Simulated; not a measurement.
System: a slab cut from AlAs (slab content Al₉As₈), space group F-43m (No. 216).

Structure:
```
CELL_PARAMETERS angstrom
0.00000 2.83730 2.83730
2.83730 0.00000 2.83730
2.83730 2.83730 0.00000
ATOMIC_POSITIONS crystal
Al 0.00000 0.00000 0.00000
As 0.75000 0.75000 0.75000
```

Input of one of the runs behind the figure:
```
crystal:
  lattice:
    - [5.6745964837, 0.0, 0.0]
    - [-2.8372982419, 6.3443917412, 0.0]
    - [0.0, 0.0, 25.151026786]
  atoms:
    - { symbol: Al, position: [0.7, 0.4, 0.2981985612] }
    - { symbol: As, position: [0.8, 0.1, 0.323423741] }
    - { symbol: Al, position: [0.4, 0.8, 0.3486489209] }
    - { symbol: As, position: [0.5, 0.5, 0.3738741007] }
    - { symbol: Al, position: [0.1, 0.2, 0.3990992806] }
    - { symbol: As, position: [0.2, 0.9, 0.4243244604] }
    - { symbol: Al, position: [0.8, 0.6, 0.4495496403] }
    - { symbol: As, position: [0.9, 0.3, 0.4747748201] }
    - { symbol: Al, position: [0.5, 0.0, 0.5] }
    - { symbol: As, position: [0.6, 0.7, 0.5252251799] }
    - { symbol: Al, position: [0.2, 0.4, 0.5504503597] }
    - { symbol: As, position: [0.3, 0.1, 0.5756755396] }
    - { symbol: Al, position: [0.9, 0.8, 0.6009007194] }
    - { symbol: As, position: [0.0, 0.5, 0.6261258993] }
    - { symbol: Al, position: [0.6, 0.2, 0.6513510791] }
    - { symbol: As, position: [0.7, 0.9, 0.676576259] }
    - { symbol: Al, position: [0.3, 0.6, 0.7018014388] }
basis:
  ecutwfc: 420
kpoints:
  mp_grid: { grid: [5, 4, 1] }
hamiltonian:
  xc: pbesol
scf:
  occupations: { method: gaussian, width: 0.05 }
output:
  forces: true
  eigenvalues: true
  write_density: true
  write_potential: true
  elf: true
  volumetric_format: npy
relax:
  adjacent_minimum: "off"
  f_tol: 0.02
  max_steps: 60
efield:
  axis: 3
  dipole_correction: true
  ramp_width: 0.04
```

Command:
```bash
dft run input.yaml --threads 2 --pin off --max-ram 5120MiB --backend cpu --events-out ev --progress --plain --runs-dir out
```

Calculation: spacing and rumpling of the atomic planes of a slab cut from the relaxed bulk cell along the Miller plane (conventional indices), bottom to top, after all atoms relax, plane waves with PAW datasets, Γ-centred k mesh. Level: PBEsol, no spin polarisation.

- space group in which the indices count: 216
- Miller index h: 2
- Miller index k: 1
- Miller index l: 0
- top plane: Al
- bottom plane: Al
- planes: 17
- surface cell: (1, 1)
- slab thickness as cut: 10.15 Å
- vacuum: 15 Å
- surface area: 36 Å²
- surface a: 5.675 Å
- surface b: 6.95 Å
- surface angle: 114.1 °
- slab atoms: 17
- excess atoms: Al1
- wave cutoff: 420 eV
- k mesh: 5×4×1
- occupations: Gaussian
- smearing width: 0.05 eV
- boundary: dipole corrected

What does the calculation give for the spacing change of each pair of planes? The cases: 1–2; 2–3; 3–4; 4–5; 5–6; 6–7; 7–8; 8–9; 9–10; 10–11; 11–12; 12–13; 13–14; 14–15; 15–16; 16–17.

The least value, −1.037 Å, is that of 1–2, and the largest, 0.250 Å, that of 2–3. In rising order: 1–2 (−1.037), 16–17 (−1.035), 7–8 (−0.146), 10–11 (−0.144), 3–4 (−0.102), 14–15 (−0.094), 13–14 (−0.088), 4–5 (−0.080), 6–7 (−0.026), 11–12 (−0.026), 9–10 (0.094), 8–9 (0.100), 5–6 (0.210), 12–13 (0.213), 15–16 (0.246), 2–3 (0.250), in Å. The spacing to next, in Å, is −0.403 for 1–2, 0.884 for 2–3, 0.533 for 3–4, 0.554 for 4–5, 0.844 for 5–6, 0.608 for 6–7, 0.489 for 7–8, 0.734 for 8–9, 0.728 for 9–10, 0.490 for 10–11, 0.609 for 11–12, 0.848 for 12–13, 0.547 for 13–14, 0.540 for 14–15, 0.881 for 15–16 and −0.400 for 16–17. The content of the two planes is Al and As for 1–2, As and Al for 2–3, Al and As for 3–4, As and Al for 4–5, Al and As for 5–6, As and Al for 6–7, Al and As for 7–8, As and Al for 8–9, Al and As for 9–10, As and Al for 10–11, Al and As for 11–12, As and Al for 12–13, Al and As for 13–14, As and Al for 14–15, Al and As for 15–16 and As and Al for 16–17.

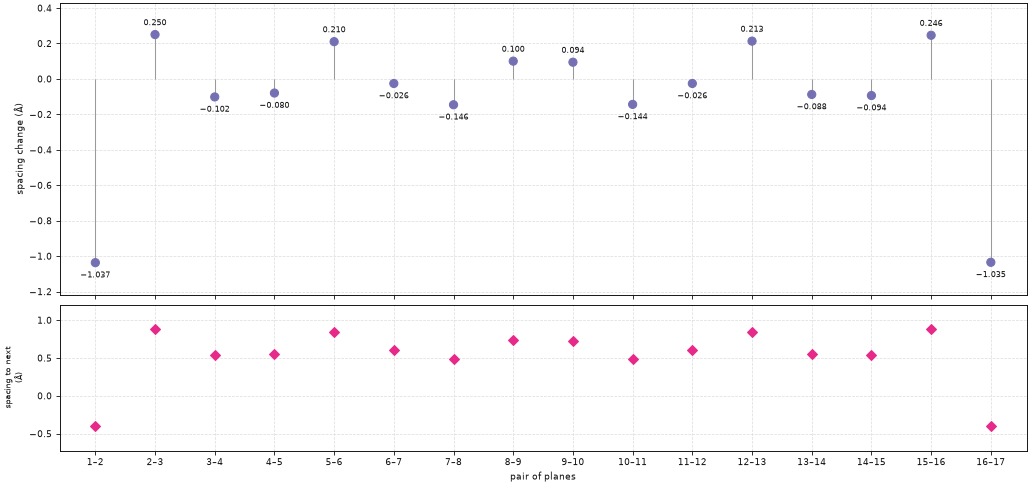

Note: polar or open-shell cut of an insulator, not reconstructed; the slab's middle relaxes too; xc potential rough in thin density.

Wall-clock times with 17 atoms in the input, where recorded: PBEsol single point, 98 s; PBEsol relaxation, 14 min. They ran on 2 threads of Arm Neoverse V1. This isn't a like-for-like benchmark. The hosts were shared with other jobs. The program was a development build.
